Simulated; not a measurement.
Given this structure:

```yaml
crystal:
  lattice:
    - [8.66808, 0.00000, 0.00000]
    - [0.00000, 6.12926, 0.00000]
    - [0.00000, 0.00000, 27.40446]
  atoms:
    - { symbol: Ga, position: [0.25000, 0.50000, 0.30817] }
    - { symbol: Ga, position: [0.75000, 0.50000, 0.30817] }
    - { symbol: Sb, position: [0.50000, 0.25000, 0.30817] }
    - { symbol: Sb, position: [0.00000, 0.25000, 0.30817] }
    - { symbol: Ga, position: [0.50000, 0.00000, 0.38725] }
    - { symbol: Ga, position: [0.00000, 0.00000, 0.38725] }
    - { symbol: Sb, position: [0.75000, 0.75000, 0.38725] }
    - { symbol: Sb, position: [0.25000, 0.75000, 0.38725] }
    - { symbol: Ga, position: [0.74960, 0.50050, 0.46974] }
    - { symbol: Ga, position: [0.24986, 0.51340, 0.47234] }
    - { symbol: Sb, position: [0.00223, 0.25756, 0.46620] }
    - { symbol: Sb, position: [0.49742, 0.25739, 0.46589] }
    - { symbol: Ga, position: [0.00075, 0.94436, 0.53162] }
    - { symbol: Ga, position: [0.50151, 0.94704, 0.53208] }
    - { symbol: Sb, position: [0.25120, 0.72683, 0.55810] }
    - { symbol: Sb, position: [0.75122, 0.71877, 0.55361] }
    - { symbol: Cl, position: [0.89163, 0.23747, 0.63439] }
    - { symbol: C, position: [0.71279, 0.12132, 0.65263] }
    - { symbol: Cl, position: [0.54876, 0.24053, 0.62338] }
    - { symbol: H, position: [0.71467, 0.94817, 0.64258] }
    - { symbol: H, position: [0.69950, 0.14680, 0.69183] }
```

**Before looking at a picture, describe the arrangement of atoms.**

Its composition is Ga$_{8}$Sb$_{8}$H$_{2}$CCl$_{2}$. Cell content: 8 Ga, 8 Sb, 2 H, 1 C, 2 Cl, that is 1 formula unit. Cl is linked to one C at 1.78 to 1.79 Å. C bonds to two Cl and two H in a distorted tetrahedral arrangement (1.78 to 1.79 Å to Cl, 1.09 Å to H). H is coordinated by one C at 1.09 Å.

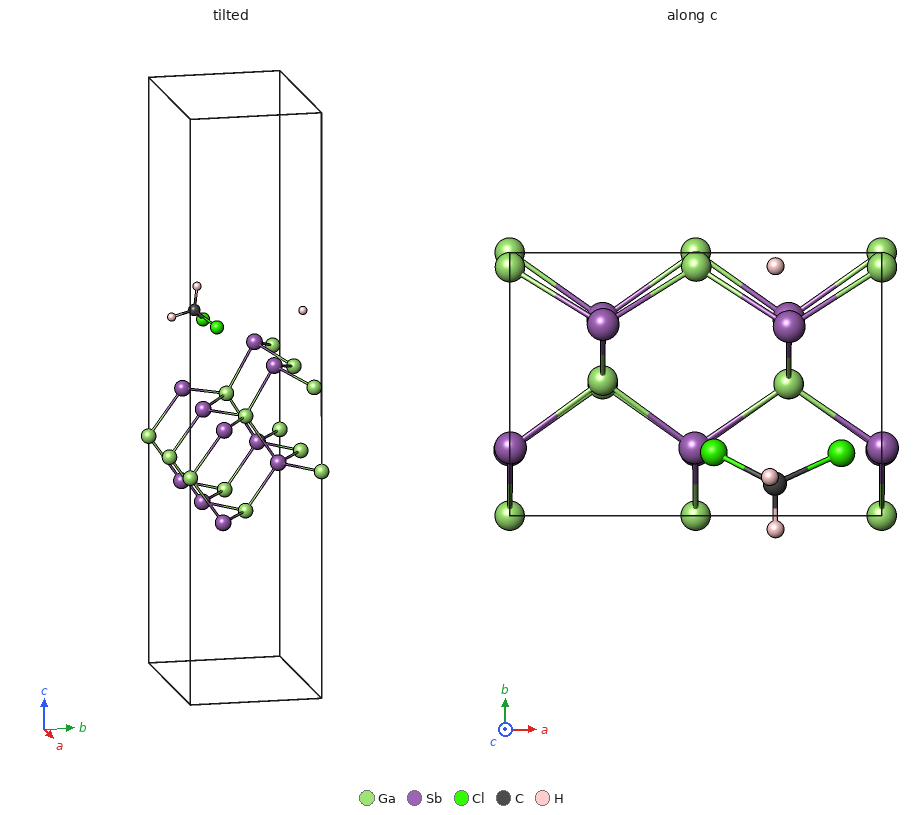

This ball-and-stick model is shown slightly off an axis and along the c axis. One simulation cell is framed, with atoms on its boundary repeated.

Origin of the cell: a structure based on an entry of the Crystallography Open Database, from which, or from its relaxed cell, a slab was cut and an adsorbate added. The atoms were relaxed in a fixed cell with DFT PBE+D3(BJ), scalar-relativistic, plane waves, PAW, but for eight held in place.

Some atoms or directions were held in place while the rest relaxed, and force components of up to 1.2 eV/Å remain.

The PBE+D3(BJ) relaxation behind this (21 atoms in its input) took 12 min of wall time on 4 threads of Intel Xeon 6975P-C (Granite Rapids), with a peak memory of 3.5 GiB. The command was `dft run input.yaml --threads 4 --pin off --max-ram 10240MiB --backend cpu --events-out ev --progress --plain --runs-dir out`. The host was shared with other jobs. The program was a development build.
